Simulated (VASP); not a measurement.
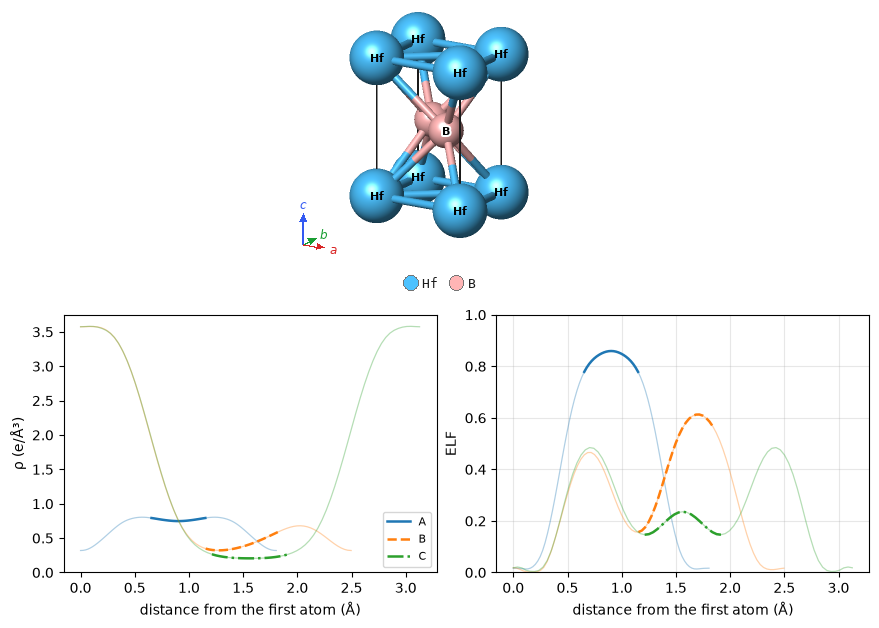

*HfB2. Valence electron density and electron localisation function along straight lines between neighbouring atoms. Thin, pale parts lie inside the atomic spheres. The structure is drawn too.*

Space group P6/mmm; a cell that goes back to a database of computed crystals (as listed there, or changed since), not necessarily the ambient phase.

Level of theory: Kohn-Sham DFT of a periodic cell, PBEsol, VASP PAW PBE potentials, recommended (VASP).

The density is the valence pseudo-density of a PAW calculation; it isn't the true density close to the nuclei.

```xyz
3
Lattice="3.1273 0.0000 0.0000 -1.5636 2.7083 0.0000 0.0000 0.0000 3.4470" Properties=species:S:1:pos:R:3 pbc="T T T"
Hf    0.0000    0.0000    0.0000
B     0.0000    1.8055    1.7235
B     1.5636    0.9028    1.7235
```

**Which curve belongs to which contact (B–B, Hf–B and Hf–Hf)? The first atom named is at distance zero.**

Curve A: B–B (1.81 Å): ρ at the midpoint is about 0.75 e/Å³; the ELF peaks at about 0.85 between the atoms. Curve B: Hf–B (2.50 Å): ρ is about 0.32 e/Å³ halfway; the ELF peaks at about 0.60 in the valence shell of B, 0.8 Å from its nucleus, and is about 0.20 at the midpoint. Curve C: Hf–Hf (3.13 Å): the density is about 0.21 e/Å³ at the midpoint; the ELF is about 0.25 at the midpoint; no shared electron pair shows on this line.

The PBEsol single point behind this (3 atoms in its input) needed 94 s (wall time) on one MPI rank of Intel Xeon 6975P-C (Granite Rapids). Command: `mpirun -np 1 vasp_std > vasp.out`. The host was shared with other jobs.
